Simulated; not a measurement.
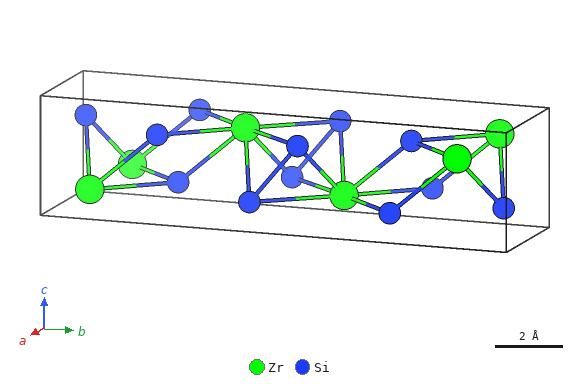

Shown here is a ball-and-stick view of the crystal, taken slightly off an axis. The conventional unit cell is drawn as a box. Cell: a = 3.688 Å, b = 14.864 Å, c = 3.666 Å, α = 90.00°, β = 90.00°, γ = 90.00°.

Notes on the structure:

It has the composition ZrSi2. The space group is Cmcm (No. 63); the lattice is base-centred orthorhombic. One cell contains 4 Zr, 8 Si, 12 atoms in all.

Provenance: a structure as deposited in the Crystallography Open Database. A relaxation with DFT r2SCAN, scalar-relativistic, plane waves, PAW gave the geometry drawn.

Run time: a run of the r2SCAN cell relaxation behind this took 49 s of wall time on 4 threads of Intel Xeon 6975P-C (Granite Rapids). Shared host; development build.
